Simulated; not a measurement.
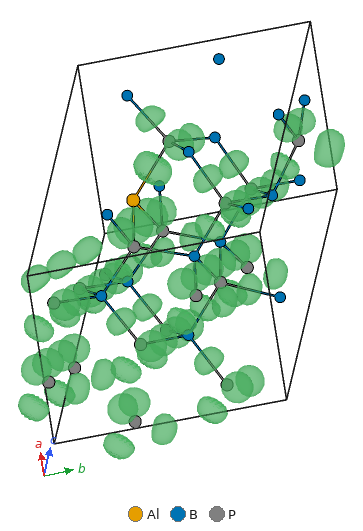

Figure 1: AlB17P18 (cell with a defect). Isosurface of the ELF at 0.85 (green), seen at an oblique angle. Only the valence region is drawn (cores and ρ < 0.01 e/Å³ removed). Sticks mark near contacts.

Theory: DFT PBE, scalar-relativistic, plane waves, PAW.

Core electrons are frozen (PAW), and the valence fields are smoothed inside the atomic spheres.

> Where are the electrons localised?

The surface consists of four regions between bonded Al–P atoms (shared pairs) and 68 regions between bonded B–P atoms (shared pairs), counted in one cell of 36 atoms. Any copies at cell faces, edges or corners count once.

Values along some short contacts:
B–P (1.91 Å): the ELF peaks at about 0.95 between the atoms, as expected for a covalent bond. Al–P (2.21 Å): the ELF peaks at about 1 between the atoms, as expected for a covalent bond.

Timing: the PBE relaxation behind this (36 atoms in its input) took 82 s of wall time on 4 threads of Arm Neoverse N1, with a peak memory of 1.1 GiB. The host was shared, and the program was a development build.
